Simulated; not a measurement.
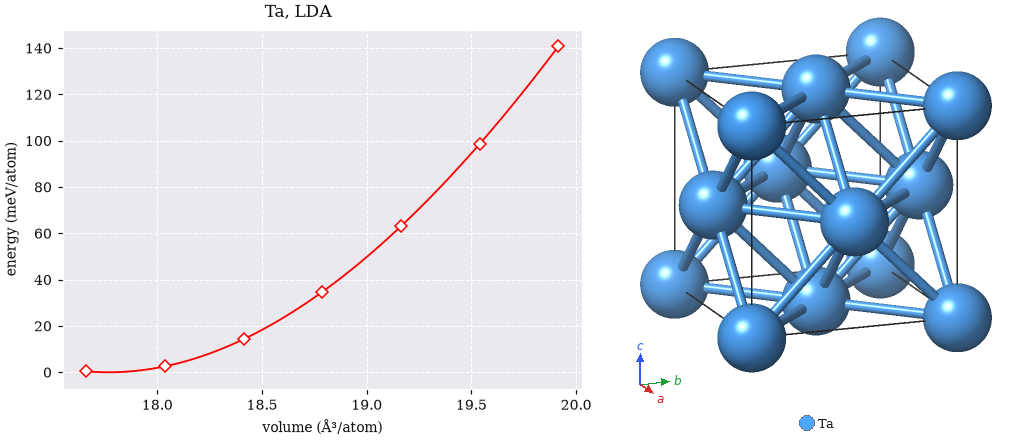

The picture above shows the energy against volume for Ta, space group Fm-3m (No. 225). The conventional cell is drawn beside the plot.

Structure:
```yaml
crystal:
  lattice:
    - [0.00000, 2.11000, 2.11000]
    - [2.11000, 0.00000, 2.11000]
    - [2.11000, 2.11000, 0.00000]
  atoms:
    - { symbol: Ta, position: [0.00000, 0.00000, 0.00000] }
```

Calculation: plane-wave DFT, no spin polarisation; energies at scaled volumes of the given cell, shape and fractions fixed, counted from the fit's minimum, third-order Birch-Murnaghan fit. Level: LDA.

- k mesh: 11×11×11
- occupations: Fermi–Dirac
- smearing width: 0.05 eV
- potentials: built-in PAW
- wave cutoff: 420 eV
- density cutoff: 1680 eV

This calculation gives: equilibrium volume 17.77 Å³/atom and bulk modulus 206 GPa.

Now the level changes from LDA to HSE06. The second calculation uses k mesh 6×6×6. What happens?

The equilibrium volume rises from 17.77 to 18.61 Å³/atom (+4.7 %) and the bulk modulus rises from 206 to 216 GPa (+4.9 %).

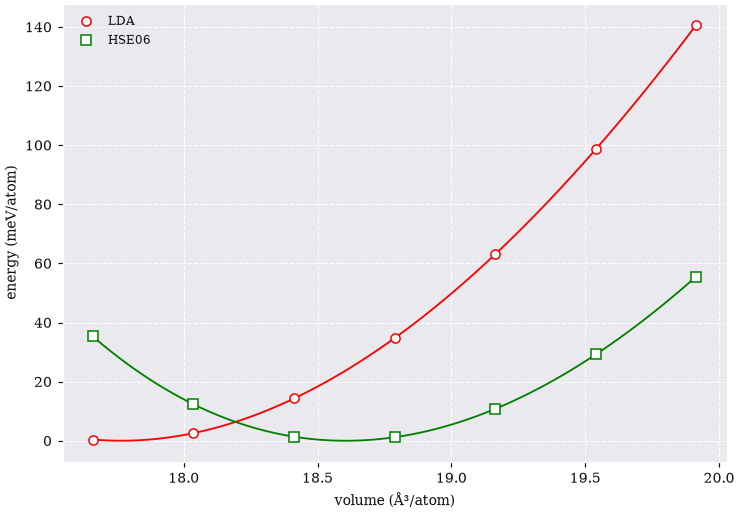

The two results together.

For HSE06, limits of the calculation: coarse k mesh.

V0 and the bulk modulus come from third-order Birch–Murnaghan fits.

Cost: 16 timed runs behind this took 0.48 to 69 s of wall time each (median 5.9 s), on 2 threads of AMD EPYC 7B13 (Zen 3) or AMD EPYC 7R13 (Zen 3), plus one NVIDIA H100 GPU for 7 of the runs. For example: LDA single point (7 runs), 0.48 to 0.6 s each on 2 threads; HSE06 equation of state, 69 s on 2 threads. Each time covers all that its run computed. The hosts were shared with other jobs. The program was a development build.
